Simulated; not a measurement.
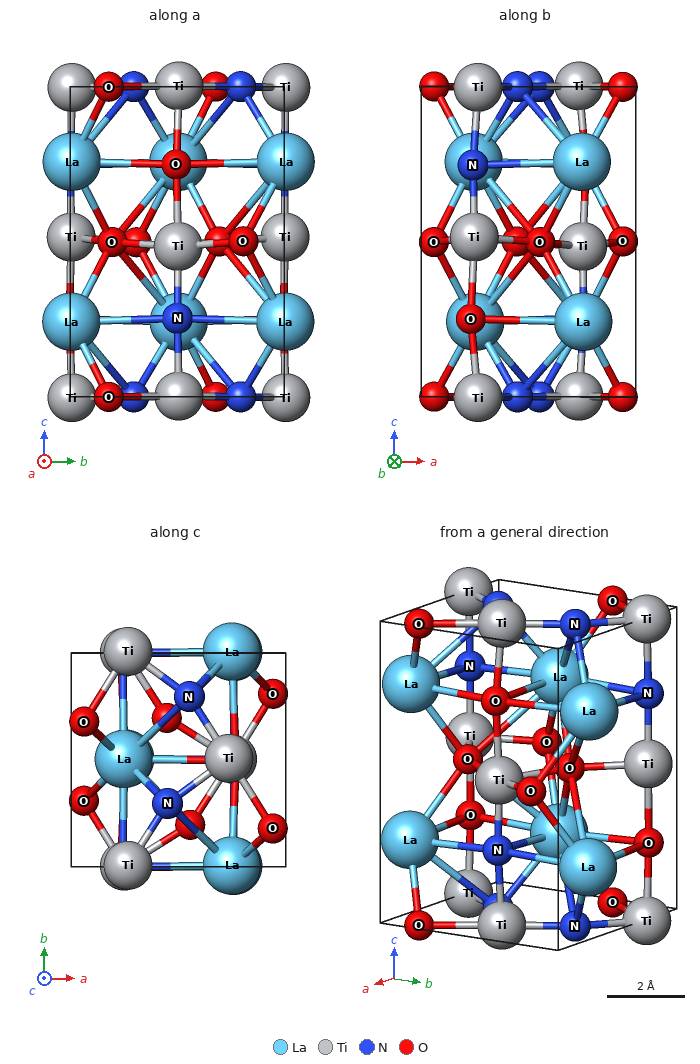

A ball-and-stick rendering, viewed along the a axis, along the b axis, along the c axis and from a general direction. The conventional unit cell is outlined; an atom on or near a face, edge or corner is repeated at each equivalent position.

Size of the cell: a = 5.575 Å, b = 5.564 Å, c = 8.069 Å, α = 90.00°, β = 90.09°, γ = 90.00°.

Sticks mark La–N up to 3.33 Å, La–O up to 3.25 Å, N–Ti up to 2.38 Å, O–Ti up to 2.57 Å (cut-off distances).

Question: Formula?

Answer: LaTiNO2. The cell holds 4 La, 4 Ti, 4 N, 8 O, counting shared atoms by their share.

Question: State the space group and its number.

Answer: P2_1 (No. 4).

The cell started as a structure listed in the Materials Project. Earlier steps of the study may have refined or changed the cell and positions. It was the input of a calculation with the program.

Cost: the run behind this (20 atoms in its input) took 57 s on one thread of Intel Xeon Platinum 8488C (Sapphire Rapids). The host was shared, so the time is rough. The program was a development build.
